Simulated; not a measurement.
# HgS (Metacinnabar): Wannier functions and tight-binding models

Aim: build maximally localised Wannier functions for HgS (Metacinnabar) from several sets of trial orbitals, and check spreads and centres, and how well the models interpolate the bands. Plan: PBE, anion s p, 6×6×6; PBE, anion s p, 4×4×4; PBE, anion p, 6×6×6; PBE, metal d and anion p, 6×6×6; PBE, metal d, 6×6×6; r2SCAN, anion s p, 6×6×6; r2SCAN, anion p, 6×6×6; HSE06, anion s p, 6×6×6; HSE06, metal d, 6×6×6 (level, trial orbitals, Wannier mesh).

Method: plane waves, PAW.

3 further runs of the same task are left out: 3 that didn't finish. Runs told in other sessions of the task aren't counted.

## Step 1: The starting structure

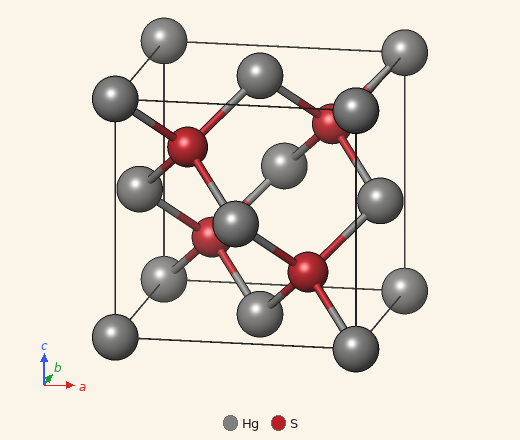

Start, viewed slightly off an axis; mercury grey, sulfur red. Atoms on the faces are drawn again on the opposite ones. The cell drawn here is the conventional one.

As a file:

```cif
data_structure
_symmetry_space_group_name_H-M 'P 1'
_symmetry_Int_Tables_number 1
_cell_length_a 4.1934
_cell_length_b 4.1934
_cell_length_c 4.1934
_cell_angle_alpha 60.000
_cell_angle_beta 60.000
_cell_angle_gamma 60.000
_cell_volume 52.14
loop_
_atom_site_label
_atom_site_type_symbol
_atom_site_fract_x
_atom_site_fract_y
_atom_site_fract_z
_atom_site_occupancy
Hg1 Hg 0.00000 0.00000 0.00000 1
S1 S 0.25000 0.25000 0.25000 1
```

Cell and atoms come from an earlier r2SCAN relaxation. No run includes spin-orbit coupling, which matters for Hg.

## Step 2: PBE, anion s p, 6×6×6

input.yaml

```yaml
crystal:
  lattice:
    - [0.0, 2.9651871337, 2.9651871337]
    - [2.9651871337, 0.0, 2.9651871337]
    - [2.9651871337, 2.9651871337, 0.0]
  atoms:
    - { symbol: Hg, position: [0.0, 0.0, 0.0] }
    - { symbol: S, position: [0.25, 0.25, 0.25] }
kpoints:
  mp_grid: { grid: [6, 6, 6] }
  band_path:
    path:
      - [[0.0, 0.0, 0.0], [-0.5, -0.5, -1.172806725402e-33], [-0.375, -0.375, 0.25]]
      - [[-0.375, -2.377769831794e-17, 0.375], [0.0, 0.0, 0.0], [-1.214601985387e-16, -1.544170915654e-17, 0.5], [-0.5, -0.25, 0.25], [-0.5, -0.5, -1.172806725402e-33]]
    npoints: 10
hamiltonian:
  xc: pbe
scf:
  occupations: { method: fermi_dirac, width: 0.02 }
  n_extra_bands: 6
output:
  forces: false
  stress: false
  eigenvalues: true
  wannier:
    kmesh: [6, 6, 6]
    projections: [{ species: S, l: s, shell: 3 }, { species: S, l: p, shell: 3 }]
    minimise: true
    write_hr: true
    conv_tol: 1.0e-08
    max_iter: 3000
```

Run with:

```console
> dft run input.yaml --threads 4 --pin off --max-ram 3686MiB --backend cpu --events-out ev --progress --plain --runs-dir out
```

Standard output, shortened:

```text
Warning: RAYON_NUM_THREADS=4 ignored (pool sized by the plan → 4); use --threads N
scf.n_extra_bands = 6 over 13 filled bands (N_el = 26.0): the run solves 19 bands
[...]
Pseudopotentials: kind: paw
Pseudopotential: Hg, paw, valence charge 20, recommended cutoff 420 eV (normal), Hg.paw
Pseudopotential: S, paw, valence charge 6, recommended cutoff 420 eV (normal), S.paw
Functional definition: PBE
[...]
Crystal: 2 atoms, lattice volume = 52.142 Å³
Basis set: ecut = 420 eV, 965 PW (Γ)
Bands: 19, of which v1, the nominal top of the filled ones, is band 13 counted from 1 (12 counted from 0)
Symmetry: 24 space group operations
Space group: F-43m (ITA 216), of the structure as read, at distance tolerance 3.7e-5 Å
[...]
SCF converged after 6 iterations
Free energy (F): -14715.797489 eV
[...]
E sigma→0 (E₀):  -14715.797312 eV
Entropy (-TS):   -0.000354 eV (-0.177 meV/atom)
Fermi energy:    7.699913 eV
[...]
--- Band table (eV; the first three rows and the last of 16) ---
  k-point 0: bands = ["-106.3783", "-54.8527", "-54.8527", "-54.8527", "-5.2956", "0.8325", "0.8325", "0.8325", "1.6649", "1.6649", "7.1908", "7.6860", "7.6860", "7.6860", "13.7476", "13.7476", "13.7476", "17.5184", "19.1026"]
[...]
Wannier search: line search 1 of at most 3000: gauge-dependent spread (as the search counts it) 2.0427702 Å², largest recent change 1.3e-1 Å² and fall left 4.0e-4 Å² against conv_tol 1.0e-8 Å², 0 stops escaped
```

Run time: 2.3 s. Hardware: 4 threads of Arm Neoverse V1, shared host; peak memory 0.38 GiB.

wannier.win names the bands that the functions span: 5, combinations of 6-14 (counted from 1; 13 are filled). Combinations are drawn from entangled bands, so such a model needn't follow any one band.

The head of wannier.spreads.toml:

```toml
omega_i_ang2 = 10.847433738627231
omega_d_ang2 = 0.028490363636926568
omega_od_ang2 = 0.4156299447378467
omega_total_ang2 = 11.291554047002004
least_projectability = 0.664292332164128
b_vectors_match_mmn = true
n_iter = 21
converged = true
rejected_fitted_steps = 0
```

The functions (centres in Å, on-site energies from the highest level of the last filled band):

| n | x | y | z | spread (Å²) | on-site (eV) | nearest atoms | distance (Å) |
| --- | --- | --- | --- | --- | --- | --- | --- |
| 1 | 1.095 | 1.870 | 1.870 | 2.823 | -4.885 | S2 | 0.67 |
| 2 | 1.870 | 1.095 | 1.870 | 2.823 | -4.885 | S2 | 0.67 |
| 3 | 1.095 | 1.095 | 1.095 | 2.823 | -4.885 | S2 | 0.67 |
| 4 | 1.870 | 1.870 | 1.095 | 2.823 | -4.885 | S2 | 0.67 |

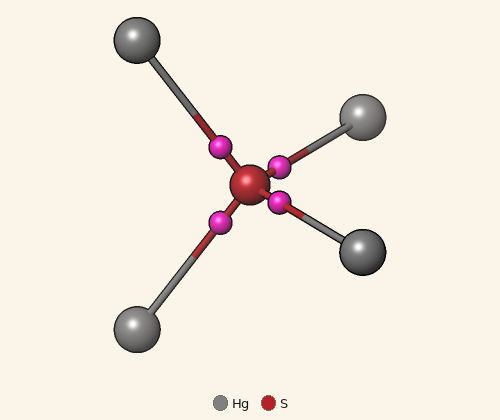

The centres of one cell as small magenta balls, with the atoms within 3.1 Å of them; no cell is drawn.

The largest hoppings ⟨m, 0|H|n, R⟩, one of each Hermitian pair (signs follow the phases of the functions):

| m | n | R | distance (Å) | t (eV) |
| --- | --- | --- | --- | --- |
| 1 | 2 | 0 0 0 | 1.10 | -2.520 |
| 2 | 4 | 0 0 0 | 1.10 | -2.520 |
| 1 | 4 | 0 0 0 | 1.10 | -2.520 |
| 2 | 3 | 0 0 0 | 1.10 | -2.520 |
| 1 | 3 | 0 0 0 | 1.10 | -2.520 |
| 3 | 4 | 0 0 0 | 1.10 | -2.520 |
| 4 | 3 | 0 0 1 | 3.10 | -0.612 |
| 2 | 4 | 0 1 -1 | 3.10 | -0.612 |
| 1 | 4 | 1 0 -1 | 3.10 | -0.612 |
| 2 | 3 | 0 1 0 | 3.10 | -0.612 |
| 1 | 3 | 1 0 0 | 3.10 | -0.612 |
| 1 | 2 | 1 -1 0 | 3.10 | -0.612 |
| 3 | 3 | 0 1 0 | 4.19 | 0.260 |
| 3 | 3 | 1 0 0 | 4.19 | 0.260 |

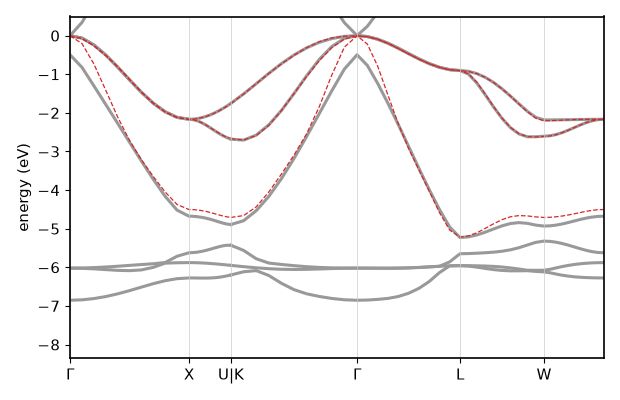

Computed bands near the Fermi level, where this level leaves no gap (grey) and the bands interpolated from the model (red, dashed), from the highest level of the last filled band. Only the window of the computed bands is shown.

Along the path each interpolated band stays within 0.00, 0.49, 0.03, 0.02 eV of the nearest computed level, from the lowest band up.

## Step 3: PBE, anion s p, 4×4×4

Changes to input.yaml since step 2:

```diff
@@ -25,3 +25,3 @@
   wannier:
-    kmesh: [6, 6, 6]
+    kmesh: [4, 4, 4]
     projections: [{ species: S, l: s, shell: 3 }, { species: S, l: p, shell: 3 }]
@@ -31 +31,5 @@
     max_iter: 3000
+  write_density: true
+  write_potential: true
+  elf: true
+  volumetric_format: npy
```

Run with:

```console
> dft run input.yaml --threads 4 --pin off --max-ram 3686MiB --backend cpu --events-out ev --progress --plain --runs-dir out
```

Standard output, shortened:

```text
Warning: RAYON_NUM_THREADS=4 ignored (pool sized by the plan → 4); use --threads N
scf.n_extra_bands = 6 over 13 filled bands (N_el = 26.0): the run solves 19 bands
[...]
Pseudopotentials: kind: paw
Pseudopotential: Hg, paw, valence charge 20, recommended cutoff 420 eV (normal), Hg.paw
Pseudopotential: S, paw, valence charge 6, recommended cutoff 420 eV (normal), S.paw
Functional definition: PBE
[...]
Crystal: 2 atoms, lattice volume = 52.142 Å³
[...]
Entropy (-TS):   -0.000354 eV (-0.177 meV/atom)
Fermi energy:    7.699913 eV
[...]
--- Band table (eV; the first three rows and the last of 16) ---
  k-point 0: bands = ["-106.3783", "-54.8527", "-54.8527", "-54.8527", "-5.2956", "0.8325", "0.8325", "0.8325", "1.6649", "1.6649", "7.1908", "7.6860", "7.6860", "7.6860", "13.7476", "13.7476", "13.7476", "17.5184", "19.1026"]
[...]
Wannier search: line search 1 of at most 3000: gauge-dependent spread (as the search counts it) 1.8814599 Å², largest recent change 7.7e-2 Å² and fall left 2.2e-4 Å² against conv_tol 1.0e-8 Å², 0 stops escaped
```

Wall time 1.7 s (4 threads of Arm Neoverse V1, shared host); peak memory 0.31 GiB.

wannier.win names the bands that the functions span: 5, combinations of 6-14 (counted from 1; 13 are filled). Combinations are drawn from entangled bands, so such a model needn't follow any one band.

The head of wannier.spreads.toml:

```toml
omega_i_ang2 = 9.141509610547942
omega_d_ang2 = 0.013898564783976223
omega_od_ang2 = 0.4570798236013681
omega_total_ang2 = 9.612487998933286
least_projectability = 0.6542603625357001
b_vectors_match_mmn = true
n_iter = 20
converged = true
rejected_fitted_steps = 1
```

The functions (centres in Å, on-site energies from the highest level of the last filled band):

| n | x | y | z | spread (Å²) | on-site (eV) | nearest atoms | distance (Å) |
| --- | --- | --- | --- | --- | --- | --- | --- |
| 1 | 1.095 | 1.870 | 1.870 | 2.403 | -4.885 | S2 | 0.67 |
| 2 | 1.870 | 1.870 | 1.095 | 2.403 | -4.885 | S2 | 0.67 |
| 3 | 1.095 | 1.095 | 1.095 | 2.403 | -4.885 | S2 | 0.67 |
| 4 | 1.870 | 1.095 | 1.870 | 2.403 | -4.885 | S2 | 0.67 |

Along the path each interpolated band stays within 0.02, 0.53, 0.08, 0.04 eV of the nearest computed level, from the lowest band up.

## Step 4: PBE, anion p, 6×6×6

Changes to input.yaml since step 3:

```diff
@@ -25,4 +25,4 @@
   wannier:
-    kmesh: [4, 4, 4]
-    projections: [{ species: S, l: s, shell: 3 }, { species: S, l: p, shell: 3 }]
+    kmesh: [6, 6, 6]
+    projections: [{ species: S, l: p, shell: 3 }]
     minimise: true
@@ -31,5 +31 @@
     max_iter: 3000
-  write_density: true
-  write_potential: true
-  elf: true
-  volumetric_format: npy
```

Run with:

```console
> dft run input.yaml --threads 4 --pin off --max-ram 3686MiB --backend cpu --events-out ev --progress --plain --runs-dir out
```

Standard output, shortened:

```text
Warning: RAYON_NUM_THREADS=4 ignored (pool sized by the plan → 4); use --threads N
scf.n_extra_bands = 6 over 13 filled bands (N_el = 26.0): the run solves 19 bands
[...]
Pseudopotentials: kind: paw
Pseudopotential: Hg, paw, valence charge 20, recommended cutoff 420 eV (normal), Hg.paw
Pseudopotential: S, paw, valence charge 6, recommended cutoff 420 eV (normal), S.paw
Functional definition: PBE
[...]
Crystal: 2 atoms, lattice volume = 52.142 Å³
[...]
Entropy (-TS):   -0.000354 eV (-0.177 meV/atom)
Fermi energy:    7.699913 eV
[...]
--- Band table (eV; the first three rows and the last of 16) ---
  k-point 0: bands = ["-106.3783", "-54.8527", "-54.8527", "-54.8527", "-5.2956", "0.8325", "0.8325", "0.8325", "1.6649", "1.6649", "7.1908", "7.6860", "7.6860", "7.6860", "13.7476", "13.7476", "13.7476", "17.5184", "19.1026"]
[...]
Wannier search: line search 1 of at most 3000: gauge-dependent spread (as the search counts it) 0.8057733 Å², largest recent change 1.2e-2 Å² and fall left 1.4e-5 Å² against conv_tol 1.0e-8 Å², 0 stops escaped
```

Wall time 2.2 s (4 threads of Arm Neoverse V1, shared host); peak memory 0.34 GiB.

wannier.win names the bands that the functions span: combinations of 6-14 (counted from 1; 13 are filled). Combinations are drawn from entangled bands, so such a model needn't follow any one band.

The head of wannier.spreads.toml:

```toml
omega_i_ang2 = 10.450743249244603
omega_d_ang2 = 0.035631272343668835
omega_od_ang2 = 0.4183585414389676
omega_total_ang2 = 10.904733063027239
least_projectability = 0.725660577956404
b_vectors_match_mmn = true
n_iter = 26
converged = true
rejected_fitted_steps = 2
```

The functions (centres in Å, on-site energies from the highest level of the last filled band):

| n | x | y | z | spread (Å²) | on-site (eV) | nearest atoms | distance (Å) |
| --- | --- | --- | --- | --- | --- | --- | --- |
| 1 | 1.616 | 1.741 | 1.349 | 3.635 | -2.343 | S2 | 0.32 |
| 2 | 1.616 | 1.349 | 1.741 | 3.635 | -2.343 | S2 | 0.32 |
| 3 | 1.224 | 1.349 | 1.349 | 3.635 | -2.343 | S2 | 0.32 |

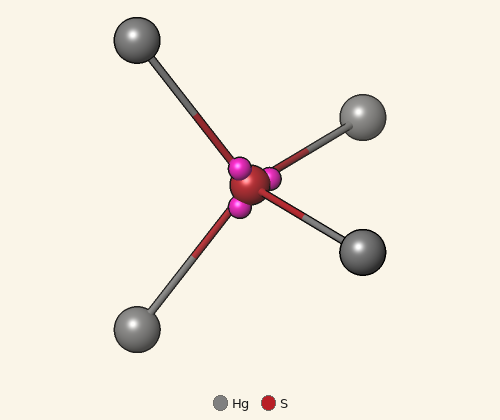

The centres of one cell as small magenta balls, with the atoms within 3.1 Å of them; no cell is drawn.

The largest hoppings ⟨m, 0|H|n, R⟩, one of each Hermitian pair (signs follow the phases of the functions):

| m | n | R | distance (Å) | t (eV) |
| --- | --- | --- | --- | --- |
| 1 | 1 | 1 0 -1 | 4.19 | 0.539 |
| 3 | 3 | 1 0 0 | 4.19 | 0.539 |
| 2 | 2 | 1 -1 0 | 4.19 | 0.539 |
| 2 | 3 | 0 1 0 | 3.64 | 0.493 |
| 1 | 3 | 0 0 1 | 3.64 | -0.493 |
| 2 | 1 | 0 1 -1 | 3.64 | 0.493 |
| 2 | 2 | 0 1 -1 | 4.19 | 0.300 |
| 3 | 3 | 0 0 1 | 4.19 | 0.300 |

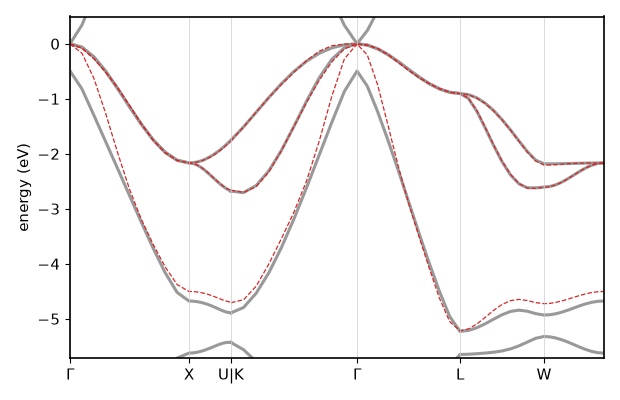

Computed bands near the Fermi level, where this level leaves no gap (grey) and the bands interpolated from the model (red, dashed), from the highest level of the last filled band. Only the window of the computed bands is shown.

Along the path each interpolated band stays within 0.51, 0.05, 0.04 eV of the nearest computed level, from the lowest band up.

## Step 5: PBE, metal d and anion p, 6×6×6

Changes to input.yaml since step 4:

```diff
@@ -26,3 +26,3 @@
     kmesh: [6, 6, 6]
-    projections: [{ species: S, l: p, shell: 3 }]
+    projections: [{ species: Hg, l: d, shell: 5 }, { species: S, l: p, shell: 3 }]
     minimise: true
```

Run with:

```console
> dft run input.yaml --threads 4 --pin off --max-ram 3686MiB --backend cpu --events-out ev --progress --plain --runs-dir out
```

Standard output, shortened:

```text
Warning: RAYON_NUM_THREADS=4 ignored (pool sized by the plan → 4); use --threads N
scf.n_extra_bands = 6 over 13 filled bands (N_el = 26.0): the run solves 19 bands
[...]
Pseudopotentials: kind: paw
Pseudopotential: Hg, paw, valence charge 20, recommended cutoff 420 eV (normal), Hg.paw
Pseudopotential: S, paw, valence charge 6, recommended cutoff 420 eV (normal), S.paw
Functional definition: PBE
[...]
Crystal: 2 atoms, lattice volume = 52.142 Å³
Basis set: ecut = 420 eV, 965 PW (Γ)
Bands: 19, of which v1, the nominal top of the filled ones, is band 13 counted from 1 (12 counted from 0)
[...]
  k-point 0: bands = ["-106.3783", "-54.8527", "-54.8527", "-54.8527", "-5.2956", "0.8325", "0.8325", "0.8325", "1.6649", "1.6649", "7.1908", "7.6860", "7.6860", "7.6860", "13.7476", "13.7476", "13.7476", "17.5184", "19.1026"]
[...]
Wannier search: line search 1 of at most 3000: gauge-dependent spread (as the search counts it) 0.6192194 Å², largest recent change 1.6e-1 Å² and fall left 4.1e-5 Å² against conv_tol 1.0e-8 Å², 0 stops escaped
WARN: <dir> 96 periodic images of 96 elements of H(R) lie 4.88e-4 to 1.95e-3 Å beyond their element's nearest image, near the 9.77e-4 Å window within which an element is shared among its images; whether they share it moves the interpolated H(k) by 1.0e-3 eV (Frobenius norm, root mean [...]
```

Wall time 2.7 s (4 threads of Arm Neoverse V1, shared host); peak memory 0.39 GiB.

wannier.win names the bands that the functions span: combinations of 6-14 (counted from 1; 13 are filled). Combinations are drawn from entangled bands, so such a model needn't follow any one band.

The head of wannier.spreads.toml:

```toml
omega_i_ang2 = 10.245714300187473
omega_d_ang2 = 0.013741825057947969
omega_od_ang2 = 0.4605558414501019
omega_total_ang2 = 10.720011966695523
least_projectability = 0.7919369138374097
b_vectors_match_mmn = true
n_iter = 49
converged = true
rejected_fitted_steps = 0
```

The functions (centres in Å, on-site energies from the highest level of the last filled band):

| n | x | y | z | spread (Å²) | on-site (eV) | nearest atoms | distance (Å) |
| --- | --- | --- | --- | --- | --- | --- | --- |
| 1 | 0.011 | 0.012 | 0.032 | 0.840 | -5.796 | Hg1 | 0.04 |
| 2 | 0.010 | -0.033 | -0.011 | 0.839 | -5.800 | Hg1 | 0.04 |
| 3 | -0.017 | 0.018 | -0.024 | 0.853 | -5.766 | Hg1 | 0.03 |
| 4 | -0.035 | 0.008 | -0.008 | 0.834 | -5.812 | Hg1 | 0.04 |
| 5 | 0.031 | -0.005 | 0.011 | 0.878 | -5.702 | Hg1 | 0.03 |
| 6 | 1.402 | 1.640 | 1.563 | 2.159 | -3.168 | S2 | 0.19 |
| 7 | 1.402 | 1.402 | 1.325 | 2.159 | -3.168 | S2 | 0.19 |
| 8 | 1.640 | 1.402 | 1.563 | 2.159 | -3.167 | S2 | 0.19 |

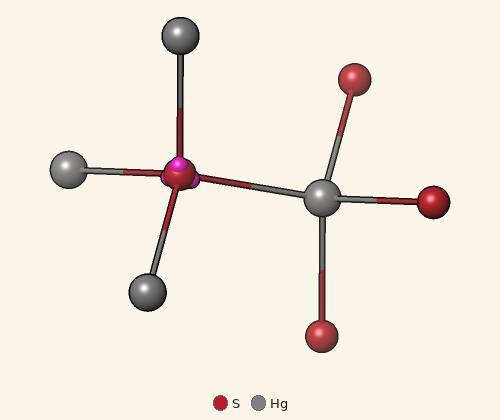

The centres of one cell as small magenta balls, with the atoms within 3.1 Å of them; no cell is drawn.

The largest hoppings ⟨m, 0|H|n, R⟩, one of each Hermitian pair (signs follow the phases of the functions):

| m | n | R | distance (Å) | t (eV) |
| --- | --- | --- | --- | --- |
| 8 | 5 | 0 1 0 | 2.41 | -1.172 |
| 3 | 7 | 0 0 0 | 2.40 | -0.877 |
| 6 | 3 | 1 0 0 | 2.39 | -0.835 |
| 6 | 1 | 1 0 0 | 2.40 | 0.682 |
| 2 | 7 | 0 0 0 | 2.40 | -0.649 |
| 6 | 1 | 0 0 1 | 2.57 | 0.620 |
| 7 | 2 | 0 0 1 | 2.57 | -0.612 |
| 8 | 1 | 0 0 1 | 2.57 | 0.577 |
| 8 | 2 | 0 0 1 | 2.57 | 0.575 |
| 7 | 4 | 0 0 1 | 2.57 | 0.571 |
| 6 | 4 | 0 0 1 | 2.57 | -0.563 |
| 4 | 7 | 0 0 0 | 2.41 | 0.527 |
| 6 | 5 | 1 0 0 | 2.37 | 0.490 |
| 6 | 4 | 1 0 0 | 2.40 | -0.473 |

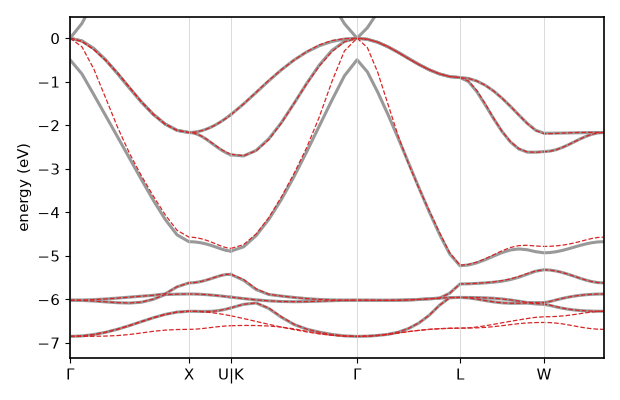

Computed bands near the Fermi level, where this level leaves no gap (grey) and the bands interpolated from the model (red, dashed), from the highest level of the last filled band. Only the window of the computed bands is shown.

Along the path each interpolated band stays within 0.01, 0.01, 0.01, 0.00, 0.02, 0.47, 0.03, 0.02 eV of the nearest computed level, from the lowest band up.

(Part 1 of 3 ends here.)
